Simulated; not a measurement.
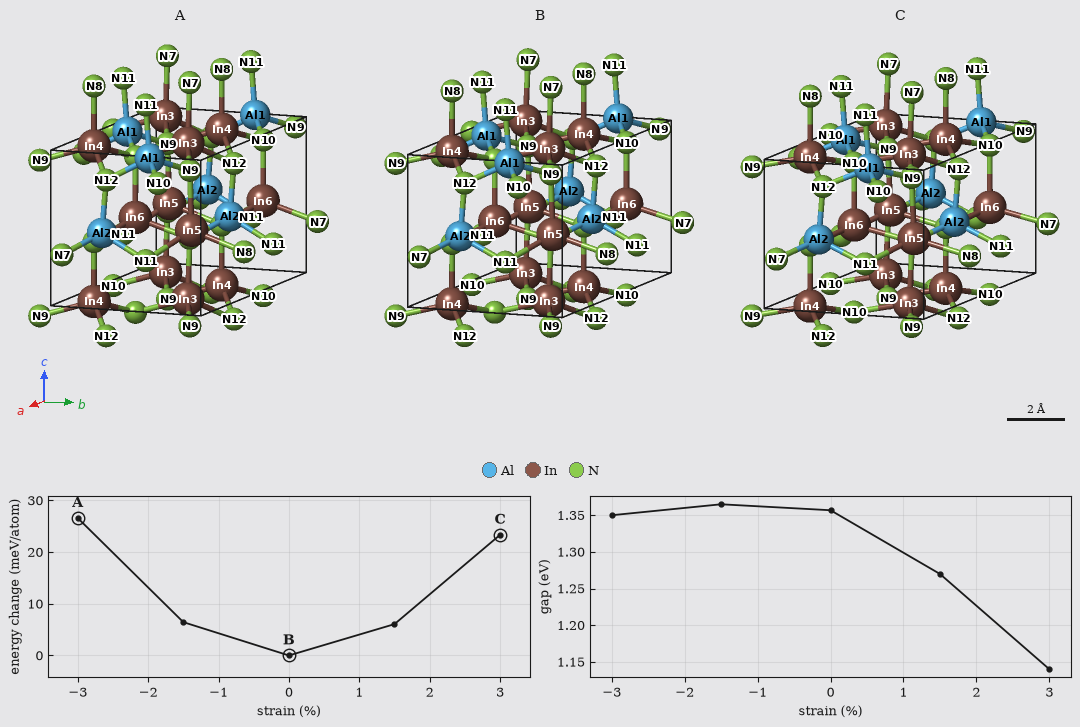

Members of a series of calculations on solid AlIn$_{2}$N$_{3}$ (set up in Cmc2_1), marked on the first curve. The picture is a ball-and-stick view of the conventional cell (2 times the calculation's cell), seen slightly off an axis. Lengths and directions refer to the drawn axes.

Computed with an electronic-structure code, DFT r2SCAN, scalar-relativistic, plane waves, PAW. (plane-wave cutoff 500 eV; k-point mesh 6 × 6 × 6; occupations gaussian; smearing width 0.02 eV; no spin polarisation)

Q: Which kind of strain is it, and how does the structure respond?

A: Biaxial strain in the a–b plane, c and atoms relaxed. A (strain −3.0 %): energy change 26.6 meV/atom, volume 13.06 Å³ per atom, gap 1.35 eV. B (strain 0.0 %): energy change 0.0 meV/atom, volume 13.59 Å³ per atom, gap 1.36 eV. C (strain 3.0 %): energy change 23.3 meV/atom, volume 14.10 Å³ per atom, gap 1.14 eV. The rest compares A with C. The drawn cell changes as follows: a 9.901 → 10.513 Å (+6.2 %), b 5.697 → 6.050 Å (+6.2 %), c 5.555 → 5.320 Å (−4.2 %); the volume changes by +8.0 %. Among the bonded contacts that change: In–N 2.122 → 2.203 Å, Al–N 1.857 → 1.927 Å, In–N 2.147 → 2.192 Å.

Wall times with 12 atoms in the input, where recorded: r2SCAN single point, 55 s on 2 threads of AMD EPYC 7R43 (Zen 3); r2SCAN cell relaxation (4 runs), 3.6 to 4 min each on 2 threads of Intel Xeon Platinum 8259CL (Skylake/Cascade Lake). The times give a sense of scale, and aren't a controlled comparison. The hosts were shared, and the program was a development build.
